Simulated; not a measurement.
System: FeSb, space group P6_3/mmc (No. 194).

Structure:
```yaml
crystal:
  lattice:
    - [3.94996, 0.00000, 0.00000]
    - [-1.97498, 3.42077, 0.00000]
    - [0.00000, 0.00000, 4.94320]
  atoms:
    - { symbol: Fe, position: [0.00000, 0.00000, 0.00000] }
    - { symbol: Fe, position: [0.00000, 0.00000, 0.50000] }
    - { symbol: Sb, position: [0.33333, 0.66667, 0.25000] }
    - { symbol: Sb, position: [0.66667, 0.33333, 0.75000] }
```

Method: third-order Birch-Murnaghan fit to density functional energies at scaled volumes of the given relaxed cell, shape and atoms relaxed at each volume (as far as symmetry leaves them free); energies count from the fitted minimum; plane waves with PAW datasets, Γ-centred k mesh. Level: PBEsol, collinear spin. The state reached is ferromagnetic.

```
       setting     value
   wave cutoff    420 eV
        k mesh   12×12×8
   occupations  Gaussian
smearing width    0.1 eV
```

Describe the result: the energy above the minimum and pressure against volume. The volume takes the values 15.696, 16.197, 16.698, 17.199, 17.700 Å³/atom.

A third-order Birch–Murnaghan fit gives V0 = 16.68 Å³/atom, B0 = 131 GPa. The energy above the minimum is 27.8 meV/atom at volume 15.696 Å³/atom and 21.7 meV/atom at 17.700 Å³/atom; the lowest computed point is at volume 16.698 Å³/atom (0.0 meV/atom), and no other minimum shows. The pressure falls from 9.79 GPa at volume 15.696 Å³/atom to −6.38 GPa at 17.700 Å³/atom, and changes sign near 16.70 Å³/atom. The solid is metallic at every point.

```tsv
volume (Å³/atom)	energy above the minimum (meV/atom)	pressure (GPa)
15.696	27.8	9.79
16.197	6.2	4.38
16.698	0.0	0.01
17.199	6.0	-3.49
17.700	21.7	-6.38
```

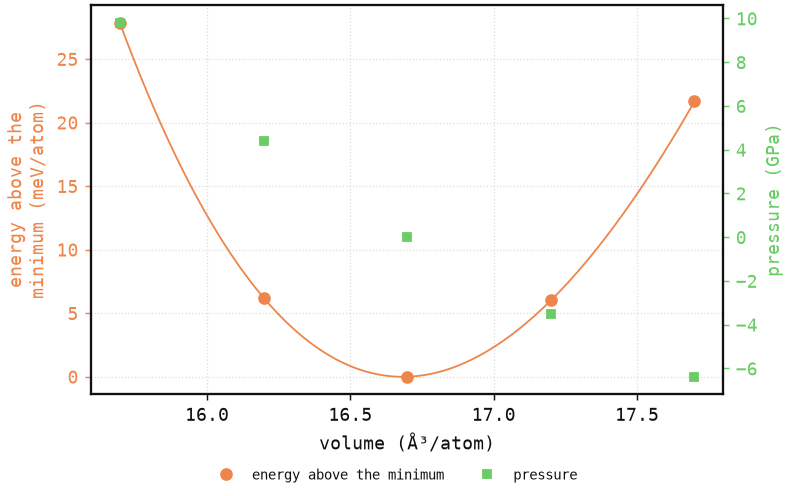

Wall times with 4 atoms in the input, where recorded: PBEsol fixed-volume relaxation (4 runs), 3.7 to 4.2 min each; PBEsol cell relaxation, 5.2 min. They ran on one thread of Intel Xeon at 2.5 GHz (Skylake/Cascade Lake). Launch command: `dft run input.yaml --threads 1 --pin off --max-ram 2560MiB --backend cpu --events-out ev --progress --plain --runs-dir out`. This isn't a like-for-like benchmark. The hosts were shared, so the times are rough. The program was a development build.
